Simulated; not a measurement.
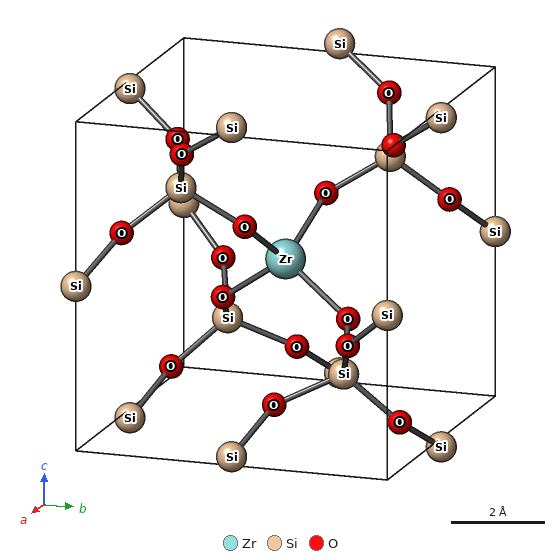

Figure: ball-and-stick view slightly off an axis. The supercell is outlined; an atom on or near a face, edge or corner is repeated at each equivalent position. The host is SiO2, in a cell of 24 sites, and the cell is neutral.

Describe the defect.

Zirconium on a silicon site (a substitutional impurity). It is bonded to four O in a tetrahedral arrangement at about 2.0 Å.

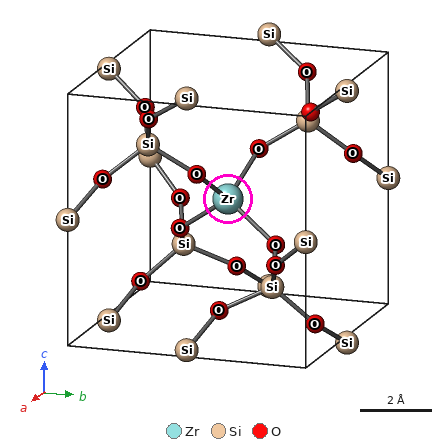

The same cell with a ring at the defect's site.

The atoms were relaxed in the host's cell with DFT PBE, scalar-relativistic, plane waves, PAW.

Cost: the PBE relaxation behind this (24 atoms in its input) took 9.1 s of wall time on 8 threads of Arm Neoverse V1, with a peak memory of 0.56 GiB. The machine was shared, and the program was a development build.
